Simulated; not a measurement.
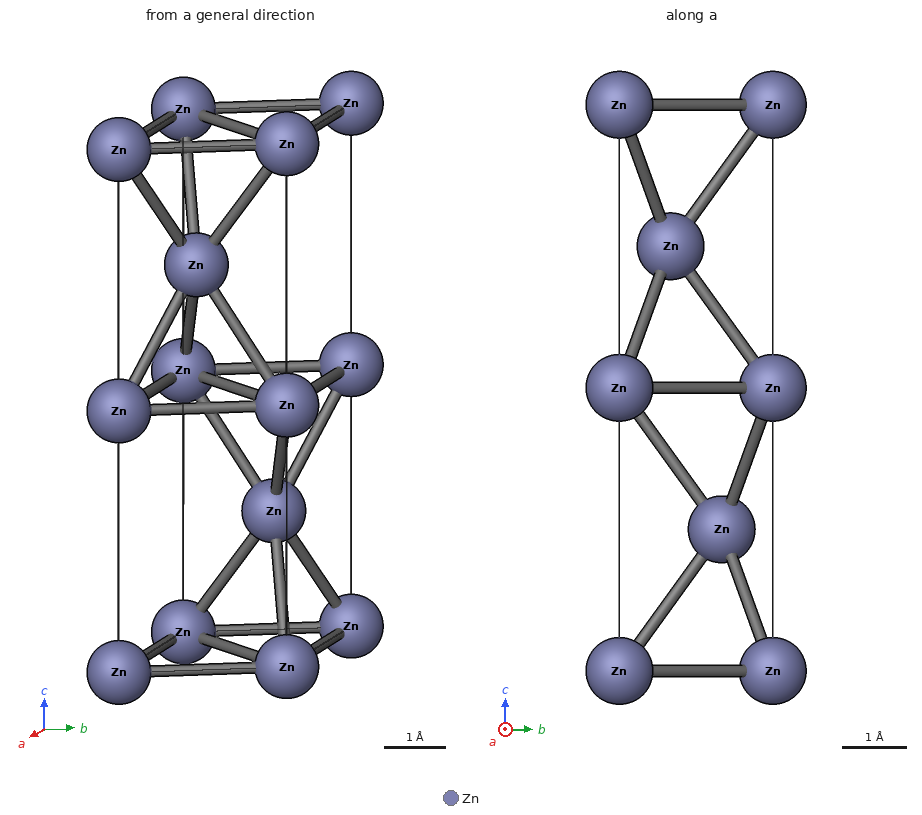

A ball-and-stick rendering, viewed from a general direction and along the a axis. The parallelepiped is the conventional unit cell.

Bonds shown: Zn–Zn up to 2.98 Å (cut-off distances).

Q: Determine the atoms per cell.

A: 4 (zinc), counting shared atoms by their share.

Q: What kind of lattice is this?

A: Primitive hexagonal.

Q: Which of the 230 space groups is it?

A: P6_3/mmc (No. 194), with Zn on 2a and Zn on 2c.

Q: Which known structure type is this?

A: Double hexagonal close-packed (α-La type).

Q: In how many dimensions do the bonds extend?

A: The bonds build a three-dimensional framework.

It goes back to a structure listed in the Materials Project, with elements exchanged, so it need not be a known form of the compound. This is the structure after a relaxation with DFT PBE, scalar-relativistic, plane waves, PAW.

The PBE cell relaxation behind this (4 atoms in its input) took 1.9 min of wall time on one thread of Arm Neoverse V2, with a peak memory of 0.49 GiB. The host was shared with other jobs. The program was a development build.
